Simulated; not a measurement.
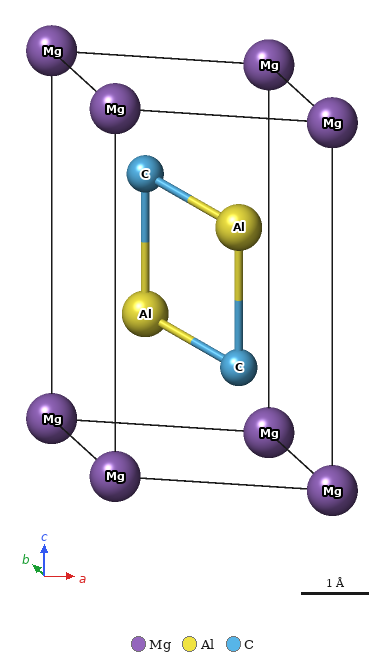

Normal modes of solid MgAl2C2, space group P-3m1 (No. 164), at the zone centre. A ball-and-stick model of the cell of the calculation, seen slightly off an axis. Only the shorter bonds are drawn.

All numbers below come from an electronic-structure code, DFT PBEsol, scalar-relativistic, plane waves, PAW. (plane-wave cutoff 420 eV; k-point mesh 12 × 12 × 6; occupations fixed; no spin polarisation)

Frequencies are those without the non-analytic (LO–TO) term.

Give the spectrum at this point.

Answer. The calculation's cell holds 5 atoms, so there are 12 optical modes, in 8 levels. The optical modes span 2E_u + 2A₂u + 2E_g + 2A₁g. No level is unstable.

```
level  symmetry  frequency (cm⁻¹)         activity
    1       E_u               220  infrared-active
    2       A₂u               287  infrared-active
    3       E_g               303     Raman-active
    4       A₁g               381     Raman-active
    5       A₂u               482  infrared-active
    6       A₁g               564     Raman-active
    7       E_g               644     Raman-active
    8       E_u               648  infrared-active
```

The modes drawn as arrows (one member of each degenerate set), 6 of the levels:

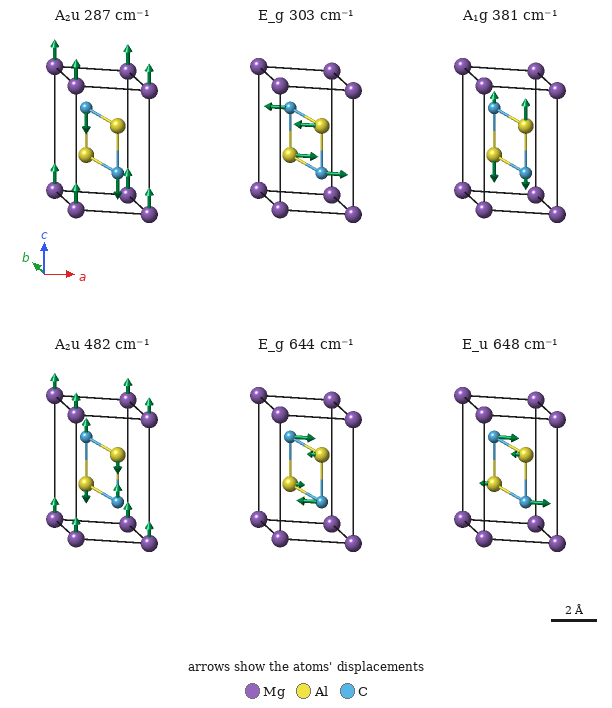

A run of the PBEsol phonon calculation behind this needed 5.5 min (wall time) on one thread of Arm Neoverse V1, with a peak memory of 1.3 GiB. Command: `dft run input.yaml --threads 1 --pin off --max-ram 3072MiB --backend cpu --events-out ev --progress --plain --runs-dir out`. The host was shared with other jobs. The program was a development build.
